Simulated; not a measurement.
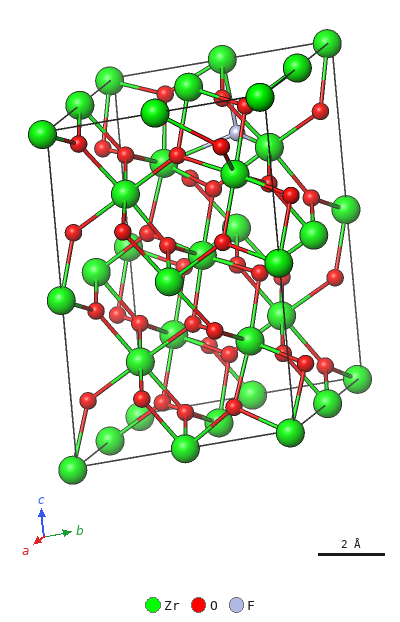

*The input geometry (ball-and-stick view of the cell of the calculation, seen slightly off an axis). An atom can appear more than once, as a periodic image.*

**Single-point calculation of Zr$_{16}$O$_{32}$F (part 1 of 3)**

Zr$_{16}$O$_{32}$F (defect cell, 49 atoms in the cell), computed with DFT PBE, scalar-relativistic, plane waves, PAW, spin-polarised.

The structure derives from a Materials Project entry.

## The program's output
```
Engine: dft, aarch64-unknown-linux-gnu
Pseudopotentials: kind: paw
Pseudopotential: Zr, paw, valence charge 12, recommended cutoff 420 eV (normal), Zr.paw
Pseudopotential: O, paw, valence charge 6, recommended cutoff 420 eV (normal), O.paw
Pseudopotential: F, paw, valence charge 7, recommended cutoff 420 eV (normal), F.paw
Functional definition: PBE
  parameter kappa = 0.804
  parameter beta = 0.06672455060314922
  exchange = pbe_x(kappa = kappa, mu = beta*pi^2/3)
  correlation = pbe_c(beta = beta)
Crystal: 49 atoms, lattice volume = 617.727 Å³
Basis set: ecut = 420 eV, 12073 PW (Γ), exchange–correlation on 108×108×160 points (8 copies of the dense FFT grid, shifted against one another)
Bands: 246, of which v1, the nominal top of the filled ones, is band 196 counted from 1 (195 counted from 0)
Symmetry: 1 space group operations
Space group: P1 (ITA 1), of the structure as read, at distance tolerance 8.5e-5 Å
Magnetic group: BNS 1.1 (UNI 1), of the structure as read, at distance tolerance 8.5e-5 Å
k-points: 4
Non-local potential: Zr, projectors of the file, l = 0: 3, l = 1: 2, l = 2: 2, l = 3: 2
Non-local potential: O, projectors of the file, l = 0: 2, l = 1: 2, l = 2: 1
Non-local potential: F, projectors of the file, l = 0: 2, l = 1: 2, l = 2: 1
PAW form: soft (Blöchl's): semilocal exchange-correlation on the pseudo side does not see the compensation charge
PAW one-centre angular grid: Zr, 590 points (default); XC on 64 Gauss nodes
PAW one-centre angular grid: O, 110 points (default); XC on 64 Gauss nodes
PAW one-centre angular grid: F, 110 points (default); XC on 64 Gauss nodes
Initial density: superposition of atomic densities (chi_scale 0.1, normalization cell, long waves kept (reshape's long-wave potential 0.55 eV rms))
Starting moments: Σ|m| = 1.41 μB on 6 of 49 sites
Initial wavefunctions: pseudopotential atomic-orbital guess
Functional: x = pbe(κ = 0.804, μ = 0.2195149727645171), c = pbe(β = 0.06672455060314922)
SCF iter   1: F=—  HF=-85990.367000 eV  |F-HF|=—  |Δ(HF+E_count)|=         —  Δρ=5.31e-2 (↑4.97e-2 ↓5.31e-2)  dr2=8.91e1  dr2_m=2.23e-1  M=0.997 μB ∫|m|=1.146 μB  β_m=0.30  ethr=3.10e-3  ⟨swp⟩=5.0  Hψ=7053  notcnv=0  defer=46
Mixer restart at iter 1: flushing history
preconditioner: auto → Resta (q_TF=auto, 2.528 Å⁻¹)  ε∞=6.0  [insulator: Δε(μ)=0.173 eV  Ē_g=10.870 eV  σ=0.050 eV  W_gap=0.98  n_scr=170 (ndim 8)  ℏωp=24.2 eV  f_vac=0.000  D(μ)=0.40/eV (n_scr^D=0)  ε∞_Penn≈6.0]
spin=Collinear: Resta preconditioning applied to the charge; magnetization (m = ρ↑ − ρ↓) channel mixes plain (no charge-response kernel on spin).
SCF iter   2: F=—  HF=-85983.483350 eV  |F-HF|=—  |Δ(HF+E_count)|=    6.88e0  Δρ=2.39e-2 (↑2.08e-2 ↓2.39e-2)  dr2=1.98e1  dr2_m=2.37e-1  M=1.000 μB ∫|m|=1.129 μB  β_m=0.38  ethr=3.10e-3  ⟨swp⟩=3.4  Hψ=3457  notcnv=0  defer=350
SCF iter   3: F=—  HF=-85984.361476 eV  |F-HF|=—  |Δ(HF+E_count)|=   8.78e-1  Δρ=1.41e-2 (↑1.33e-2 ↓1.41e-2)  dr2=5.20e0  dr2_m=7.21e-2  M=1.000 μB ∫|m|=1.113 μB  β_m=0.61  ethr=3.10e-3  ⟨swp⟩=2.5  Hψ=3132  notcnv=0  defer=349
SCF iter   4: F=—  HF=-85987.226785 eV  |F-HF|=—  |Δ(HF+E_count)|=    2.87e0  Δρ=5.78e-3 (↑4.35e-3 ↓5.78e-3)  dr2=4.43e-1  dr2_m=1.53e-2  M=1.000 μB ∫|m|=1.110 μB  β_m=0.62  ethr=1.33e-3  ⟨swp⟩=3.4  Hψ=3436  notcnv=0  defer=345
SCF iter   5: F=—  HF=-85987.410620 eV  |F-HF|=—  |Δ(HF+E_count)|=   1.84e-1  Δρ=2.65e-3 (↑1.89e-3 ↓2.65e-3)  dr2=9.74e-2  dr2_m=6.18e-3  M=1.000 μB ∫|m|=1.115 μB  β_m=0.74  ethr=1.13e-4  ⟨swp⟩=2.0  Hψ=3375  notcnv=0  defer=345
SCF iter   6: F=—  HF=-85987.468129 eV  |F-HF|=—  |Δ(HF+E_count)|=   5.75e-2  Δρ=8.65e-4 (↑8.14e-4 ↓8.65e-4)  dr2=1.83e-2  dr2_m=3.79e-4  M=1.000 μB ∫|m|=1.121 μB  β_m=0.75  ethr=2.49e-5  ⟨swp⟩=2.0  Hψ=3075  notcnv=0  defer=345
SCF iter   7: F=—  HF=-85987.469091 eV  |F-HF|=—  |Δ(HF+E_count)|=   9.62e-4  Δρ=3.92e-4 (↑3.60e-4 ↓3.92e-4)  dr2=3.67e-3  dr2_m=3.47e-5  M=1.000 μB ∫|m|=1.123 μB  β_m=0.76  ethr=4.67e-6  ⟨swp⟩=2.0  Hψ=3316  notcnv=0  defer=345
SCF iter   8: F=—  HF=-85987.470608 eV  |F-HF|=—  |Δ(HF+E_count)|=   1.52e-3  Δρ=1.96e-4 (↑1.17e-4 ↓1.96e-4)  dr2=4.10e-4  dr2_m=4.05e-5  M=1.000 μB ∫|m|=1.123 μB  β_m=0.85  ethr=9.39e-7  ⟨swp⟩=2.0  Hψ=2996  notcnv=0  defer=345
SCF iter   9: F=—  HF=-85987.470961 eV  |F-HF|=—  |Δ(HF+E_count)|=   3.53e-4  Δρ=9.67e-5 (↑8.72e-5 ↓9.67e-5)  dr2=1.64e-4  dr2_m=5.07e-6  M=1.000 μB ∫|m|=1.123 μB  β_m=0.81  ethr=1.05e-7  ⟨swp⟩=2.0  Hψ=3020  notcnv=0  defer=345
SCF iter  10: F=—  HF=-85987.470968 eV  |F-HF|=—  |Δ(HF+E_count)|=   6.63e-6  Δρ=4.66e-5 (↑4.66e-5 ↓4.47e-5)  dr2=4.13e-5  dr2_m=1.01e-6  M=1.000 μB ∫|m|=1.123 μB  β_m=0.77  ethr=4.20e-8  ⟨swp⟩=2.0  Hψ=3014  notcnv=0  defer=345
SCF iter  11: F=—  HF=-85987.470961 eV  |F-HF|=—  |Δ(HF+E_count)|=   6.60e-6  Δρ=1.51e-5 (↑1.47e-5 ↓1.51e-5)  dr2=4.66e-6  dr2_m=1.61e-7  M=1.000 μB ∫|m|=1.123 μB  β_m=0.82  ethr=1.06e-8  ⟨swp⟩=2.0  Hψ=2945  notcnv=0  defer=345
SCF iter  12: F=—  HF=-85987.470963 eV  |F-HF|=—  |Δ(HF+E_count)|=   1.59e-6  Δρ=7.50e-6 (↑6.04e-6 ↓7.50e-6)  dr2=9.45e-7  dr2_m=2.22e-8  M=1.000 μB ∫|m|=1.123 μB  β_m=0.82  ethr=1.19e-9  ⟨swp⟩=2.0  Hψ=3020  notcnv=0  defer=345
SCF iter  13: F=—  HF=-85987.470963 eV  |F-HF|=—  |Δ(HF+E_count)|=   1.99e-7  Δρ=3.65e-6 (↑2.96e-6 ↓3.65e-6)  dr2=2.16e-7  dr2_m=4.16e-9  M=1.000 μB ∫|m|=1.123 μB  β_m=0.76  ethr=2.42e-10  ⟨swp⟩=2.0  Hψ=3020  notcnv=0  defer=345
SCF iter  14: F=-85987.470963 eV  HF=-85987.470963 eV  |F-HF|=1.76e-8  |Δ(HF+E_count)|=   2.15e-8  Δρ=1.85e-6 (↑1.13e-6 ↓1.85e-6)  dr2=4.32e-8  dr2_m=1.90e-9  M=1.000 μB ∫|m|=1.123 μB  ethr=2.56e-11  ⟨swp⟩=12.2  Hψ=9626  notcnv=0
SCF 1 converged in 14 iterations: F = -85987.470963 eV  dr2 = 4.32e-8
  greatest PAW one-centre occupation: 0.995 electrons in one spin orbital (limit 2), on the Zr atom at site 3 (counted from 0), in its partial waves of l = 0
```

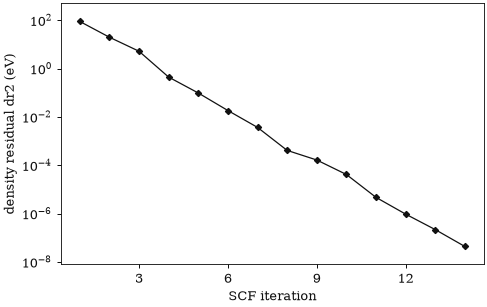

*Convergence of the self-consistent field: density residual dr2 against the SCF iteration.*

The residual falls at every step.

```
SCF converged after 14 iterations
Magnetization: 1.0000 μB (196.0000 up, 195.0000 down)
Absolute magnetization: 1.1237 μB (∫|ρ↑−ρ↓|, with the PAW one-centre terms)
Spin contamination: 0.0039 ħ² per cell (⟨S²⟩ above its minimum at these occupations)
Per-site moments (μB) at R_I (Å): [(-0.00406336492135556, 0.8604370420474959), (0.00034699273243762576, 0.8591016461837979), (-0.00020702112004845807, 0.863220159984486), (4.3239986594328414e-5, 0.8459657281325602), (6.270035176937313e-5, 0.8666357622124748), (0.00014706371350860822, 0.864212452527226), (-0.0001257669797828896, 0.8663139967823601), (-0.001818389927174792, 0.8533833203679347), (-8.911217755589426e-5, 0.8661342373099922), (-3.45331374584893e-6, 0.8629505343684942), (-4.9702646000723434e-5, 0.8610409194655637), (-0.0016944619810441016, 0.8554234192282442), (-0.0024602393978741823, 0.8562470069857355), (-0.0001848123806836285, 0.8592394554617354), (-0.0005930417139059372, 0.857791893268568), (-0.0002598199595184901, 0.8581748404158934), (0.003452170624656611, 0.8563562296740359), (0.0004314261971481122, 0.8675561544005915), (0.0004752050047696775, 0.8712441895821448), (0.007910738568050196, 0.8533833203679347), (0.00012514598456828767, 0.8692027514073208), (0.00045222404343292787, 0.8665459454086903), (0.025387690633748627, 0.8666357622124748), (0.11725412603893595, 0.8697347537264548), (0.0014168676871101691, 0.8661342373099922), (0.002265898849168335, 0.864910133901357), (0.00024275185258755417, 0.868145343454014), (0.008309915488470158, 0.8459657281325602), (0.003746772103047213, 0.8604370420474959), (0.0006364436056335355, 0.864212452527226), (0.0030059680309557617, 0.8657404000122014), (-0.0007261323756021328, 0.863220159984486), (0.000336949307886926, 0.8707463611126228), (0.0008929311218871823, 0.8629505343684942), (0.00032179234520611044, 0.8671417048650828), (0.024103152134769587, 0.8627790052992165), (0.04269395887761093, 0.8591016461837979), (0.00027095250455844074, 0.86946563675388), (0.006384987154403557, 0.8700014965882086), (0.004982387565333992, 0.8678062076362647), (0.00023233447027644298, 0.8562470069857355), (0.00013241807178486506, 0.8667490370350613), (0.0007814141817905147, 0.8581748404158934), (0.0008868074278088037, 0.8554234192282442), (0.5614580923890535, 0.8479153562161159), (0.004148837792753824, 0.8617561859496942), (0.0010212035561142322, 0.857791893268568), (0.004229912483142097, 0.8587267005623097), (0.13103172619531772, 0.8479153562161159)]
Free energy (F): -85987.470963 eV
Harris-Foulkes:  -85987.470963 eV  (|F-HF|=1.76e-8)
Internal energy: -85987.470963 eV  (E = F + TS)
E sigma→0 (E₀):  -85987.470963 eV
Entropy (-TS):   -0.000000 eV (-0.000 meV/atom)
Fermi energy:    9.340325 eV
--- Per-component energies (eV) ---
  E_band       = -1975.087175
  E_kinetic    = 11182.838033
  E_local      = -22448.038694  (includes V_loc(G=0)·N_el)
  E_nonlocal   = 2812.838115
  E_hartree    = 7574.462760
  E_xc         = -5057.781854
  E_vxc        = -6207.861740  (∫ρ·V_xc dr)
  E_paw        = -52500.835118  (= ΣΔE_a)
  E_vpaw       = -2463.873986  (= ΣTr[D̂ρ^β])
  E_aug_tail   = 0.081859  (compensation charges beyond the density's cutoff)
  E_ewald      = -27551.036064
  E_smearing   = -0.000000  (= −TS)
  E_closure    = 0.000000  (closes the sum)
  Σ components = -85987.470963   (vs F -85987.470963, Δ=0.00e0)
--- Forces (eV/Å), atoms counted from 1 ---
  atom   1  Zr     0.00547031    -0.01525061    -0.01844964
  atom   2  Zr    -0.00675435    -0.01306588     0.00188335
  atom   3  Zr    -0.00340090     0.00848268     0.00805894
  atom   4  Zr    -0.00733522    -0.00033892    -0.04208432
  atom   5  Zr    -0.00526576    -0.01974808     0.03951233
  atom   6  Zr     0.00390598    -0.00145585     0.00190122
  atom   7  Zr    -0.00843405     0.01253154    -0.00541873
  atom   8  Zr     0.00230018     0.00250161    -0.01190689
  atom   9  Zr     0.00195695     0.00079025     0.00644863
  atom  10  Zr    -0.00760492     0.00193347    -0.02131517
  atom  11  Zr     0.00063155     0.00057707     0.00923106
  atom  12  Zr     0.01458886    -0.00847159    -0.00773689
  atom  13  Zr     0.01201921     0.01016846    -0.00645300
  atom  14  Zr    -0.00182044    -0.00838075    -0.02325351
  atom  15  Zr    -0.00679612    -0.00395757     0.00622913
  atom  16  Zr     0.00148410     0.01303769     0.00600436
  atom  17  O      0.00084076    -0.00716974     0.00598441
  atom  18  O      0.00863689    -0.00551147    -0.00286816
  atom  19  O      0.00036535    -0.00062663    -0.00338239
  atom  20  O     -0.01148894     0.00675039     0.01056201
  atom  21  O      0.00275100     0.00336211     0.00495386
  atom  22  O      0.00442637     0.00106133     0.00070853
  atom  23  O     -0.01088327     0.01291029     0.00205557
  atom  24  O      0.00026185    -0.00401506     0.00547101
  atom  25  O      0.00139656     0.00706736    -0.00739074
  atom  26  O      0.00412919    -0.00135061     0.00960624
  atom  27  O      0.00331924    -0.00141369     0.00559030
  atom  28  O      0.00520206     0.00596620     0.00367601
  atom  29  O      0.00472299     0.00300054     0.00199953
  atom  30  O      0.00547456     0.00310170    -0.00048935
  atom  31  O     -0.00226344     0.01265698    -0.00957604
  atom  32  O     -0.00214553    -0.01388202     0.00246012
  atom  33  O      0.00085882     0.00039764     0.00431243
  atom  34  O      0.01135919     0.00645994    -0.00137786
  atom  35  O     -0.00837659    -0.00042332    -0.00088099
  atom  36  O      0.00510222     0.00720402     0.00089485
  atom  37  O     -0.00529887     0.00092114     0.01318526
  atom  38  O      0.00491547    -0.00319347     0.00756294
  atom  39  O      0.00080501     0.00856524     0.00322594
  atom  40  O     -0.00486826    -0.00730358    -0.00600877
  atom  41  O     -0.00206470    -0.00016531    -0.00247359
  atom  42  O     -0.00362725    -0.00156061    -0.00193478
  atom  43  O     -0.00596527    -0.00007687    -0.00320420
  atom  44  O      0.00569568    -0.00375429     0.00163432
  atom  45  O     -0.00479182    -0.00669855    -0.02633956
  atom  46  O     -0.00070466     0.00317925     0.00556301
  atom  47  O      0.00444866    -0.00185395     0.00395857
  atom  48  O      0.00159530    -0.00218586    -0.00484216
  atom  49  F     -0.00875133    -0.00082370     0.03471362
  max |Σ_I F_I| component: 5.11e-5 eV/Å
--- Band table (eV; the first three rows and the last of 8) ---
  k-point 0 ↑: bands = ["-38.6861", "-38.6746", "-38.6095", "-38.5160", "-38.4909", "-38.4845", "-38.4823", "-38.4626", "-38.4595", "-38.4468", "-38.4378", "-38.4090", "-38.3876", "-38.3789", "-38.2919", "-38.2399", "-17.3548", "-17.2637", "-17.1677", "-17.1096", "-17.0947", "-16.9926", "-16.9559", "-16.9532", "-16.9153", "-16.8949", "-16.8862", "-16.8454", "-16.8278", "-16.8101", "-16.8046", "-16.7863", "-16.7798", "-16.7704", "-16.7590", "-16.7317", "-16.7088", "-16.6756", "-16.6539", "-16.6382",
      "-16.6031", "-16.5957", "-16.5761", "-16.5669", "-16.5582", "-16.5417", "-16.5246", "-16.5200", "-16.5127", "-16.5040", "-16.5003", "-16.4785", "-16.4744", "-16.4647", "-16.4514", "-16.4477", "-16.4240", "-16.3892", "-16.3722", "-16.3694", "-16.3587", "-16.3454", "-16.2868", "-16.2014", "-13.7023", "-8.2541", "-7.8899", "-7.7281", "-7.6713", "-7.5827", "-7.5605", "-7.4888", "-7.4378", "-7.3992", "-7.3119", "-7.2276", "-7.2079", "-7.1387", "-7.1071", "-7.0592",
      "-7.0053", "-6.9319", "-6.7862", "-6.7351", "-6.7316", "-6.7182", "-6.6670", "-6.6250", "-6.5629", "-6.4520", "-6.2861", "-6.2803", "-6.2500", "-6.1813", "-6.1585", "-6.1399", "-6.0532", "3.2795", "3.7421", "4.0713", "4.2661", "4.3320", "4.4237", "4.5086", "4.8103", "4.8287", "4.9535", "5.0195", "5.1014", "5.1355", "5.1617", "5.1718", "5.2066", "5.2688", "5.2925", "5.3898", "5.4502", "5.4620", "5.5486", "5.5587",
      "5.5799", "5.6070", "5.6491", "5.6600", "5.6947", "5.7267", "5.7491", "5.7812", "5.8143", "5.8318", "5.9386", "6.0483", "6.0977", "6.2754", "6.2918", "6.3444", "6.3969", "6.4315", "6.5114", "6.5409", "6.5566", "6.6514", "6.7091", "6.8194", "6.8815", "6.9500", "7.0032", "7.0449", "7.1165", "7.2133", "7.3113", "7.3402", "7.3639", "7.3831", "7.4236", "7.4457", "7.4692", "7.4944", "7.5193", "7.5320",
      "7.5917", "7.5986", "7.6416", "7.6646", "7.6670", "7.7016", "7.7238", "7.7561", "7.7758", "7.7882", "7.8538", "7.8976", "7.9196", "7.9390", "8.0277", "8.0595", "8.1185", "8.1498", "8.1635", "8.2131", "8.2494", "8.2625", "8.2765", "8.3124", "8.3252", "8.3279", "8.3617", "8.3891", "8.4061", "8.4568", "8.4909", "8.6166", "8.6587", "8.7083", "8.7749", "9.1439", "12.7071", "12.7442", "12.8137", "12.8724",
      "12.9245", "12.9287", "12.9473", "13.1629", "13.2061", "13.2945", "13.5239", "13.5936", "13.6105", "13.6721", "13.6922", "13.7404", "13.7797", "13.8329", "13.8660", "13.8713", "13.9039", "13.9457", "13.9724", "13.9842", "14.0186", "14.0670", "14.0842", "14.1986", "14.2841", "14.4056", "14.4782", "14.5025", "14.5719", "14.5858", "14.6236", "14.6499", "14.7528", "14.8107", "14.8482", "14.8575", "15.0290", "15.0529", "15.1140", "15.1666",
      "15.1752", "15.2266", "15.3156", "15.7273", "15.9984", "16.2050"]
```

Run time: the run behind this (49 atoms in its input) needed 2.4 min on 4 threads of Arm Neoverse V2, with a peak memory of 3.2 GiB. The command was `dft run input.yaml --threads 4 --pin off --max-ram 10240MiB --backend cpu --events-out ev --progress --plain --runs-dir out`. The host was shared with other jobs. The program was a development build.
